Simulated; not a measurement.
System: BN, space group R3m (No. 160).

Structure:
```yaml
crystal:
  lattice:
    - [2.49504, 0.00219, -0.23511]
    - [-1.23832, 2.16606, 0.23509]
    - [-0.93688, -0.90529, 3.35131]
  atoms:
    - { symbol: B, position: [0.99104, 0.99142, 0.99385] }
    - { symbol: N, position: [0.65711, 0.32446, 0.99296] }
```

Computed with an electronic-structure code: mode Grüneisen parameters, minus d ln(frequency) over d ln(volume), from cells at 0.98 and 1.02 times the rest volume with shape and atoms relaxed, modes matched by rank; plane waves with PAW datasets, Γ-centred k mesh. Level: PBE with D3(BJ), no spin polarisation.

| setting | value |
| --- | --- |
| wave cutoff | 420 eV |
| k mesh | 12×12×12 |
| occupations | fixed |
| phonon method | linear response |
| q mesh | 1×1×1 |

Predict the mode Grüneisen parameters against frequency.

They run from −0.25 to 0.12; 1 of the 3 modes have negative values and soften under compression.

```csv
at,frequency (cm⁻¹),γ
(0 0 0),747.9,-0.25
(0 0 0),1355.6,0.12
(0 0 0),1355.6,0.12
```

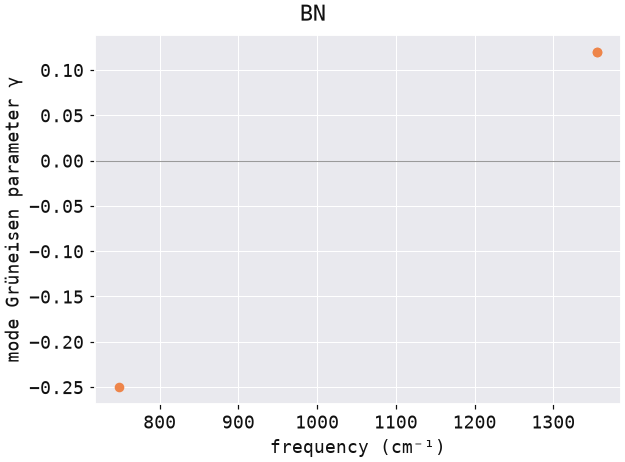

Note: structure snapped to symmetry; symmetry narrowed by fft grid.

Run times: 6 timed runs behind this took 19 to 68 s of wall time each (median 53 s), on one thread of AMD EPYC 7R43 (Zen 3) or AMD EPYC 9R45 (Zen 5). The hosts were shared, and the program was a development build.
